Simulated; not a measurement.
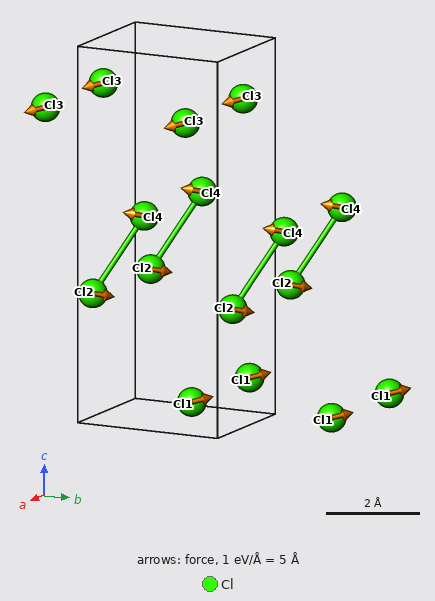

Starting geometry of solid Cl (set up in Cmce) with the computed forces as orange arrows. A ball-and-stick model of the cell of the calculation, repeated 2 × 2 × 1 with one cell outlined, seen slightly off an axis.

These are results of DFT PBE+D3(BJ), scalar-relativistic, plane waves, PAW, not measurements.

Input file:
```yaml
crystal:
  lattice:
    - [3.12, -2.24, 0.0]
    - [3.12, 2.24, 0.0]
    - [0.0, 0.0, 8.26]
  atoms:
    - { symbol: Cl, position: [0.13, 0.87, 0.1] }
    - { symbol: Cl, position: [0.63, 0.37, 0.4] }
    - { symbol: Cl, position: [0.87, 0.13, 0.9] }
    - { symbol: Cl, position: [0.37, 0.63, 0.6] }
basis:
  ecutwfc: 420
kpoints:
  mp_grid: { grid: [8, 8, 4] }
hamiltonian:
  xc: pbe
  dispersion: d3bj
scf:
  occupations: { method: gaussian, width: 0.02 }
output:
  forces: true
  stress: true
  eigenvalues: true
  write_density: true
  write_potential: true
  elf: true
  volumetric_format: npy
relax:
  adjacent_minimum: "off"
  f_tol: 0.005
  max_steps: 80
  cell: { stress_tol: 0.05 }
```

Launched with:
```bash
dft run input.yaml --threads 1 --pin off --max-ram 2560MiB --backend cpu --events-out ev --progress --plain --runs-dir out
```

Question: Is this structure relaxed? If not, where do the atoms go?

Answer: It isn't relaxed: the largest force vector, on Cl atoms, is 0.10 eV/Å. The final displacements follow the starting forces only in part (cosine between the two patterns 0.48). The energy falls by 54.4 meV per cell of the calculation in 7 accepted moves (10 points after the start). Largest force component: 0.1 eV/Å at the start, 0.0019 eV/Å at the end. Pressure: −0.51 GPa at the start and 0.00 GPa at the end. The line search rejected the trial steps at points 5, 8 of the run, counted from 0. The SCF was repeated once at an unchanged geometry on a basis and grid sized afresh for the cell, which shifted the energy by 0.1 meV per cell of the calculation at most. The largest moves relative to the cell, 0.075 Å, are those of Cl1, Cl2, Cl3 and Cl4. Cl3 goes along [1 −1 −2]. The drawn cell changes as follows: a = b 3.841 → 3.873 Å (+0.8 %), c 8.260 → 8.092 Å (−2.0 %), γ 71.4° → 63.4°; the volume changes by −6.0 %. Near-neighbour distances that change, for instance: Cl1–Cl3 2.021 → 2.033 Å. The space group stays Cmce (No. 64). The run took 2.9 min on 1 thread of Arm Neoverse N1 (shared host), peak memory 0.41 GiB.
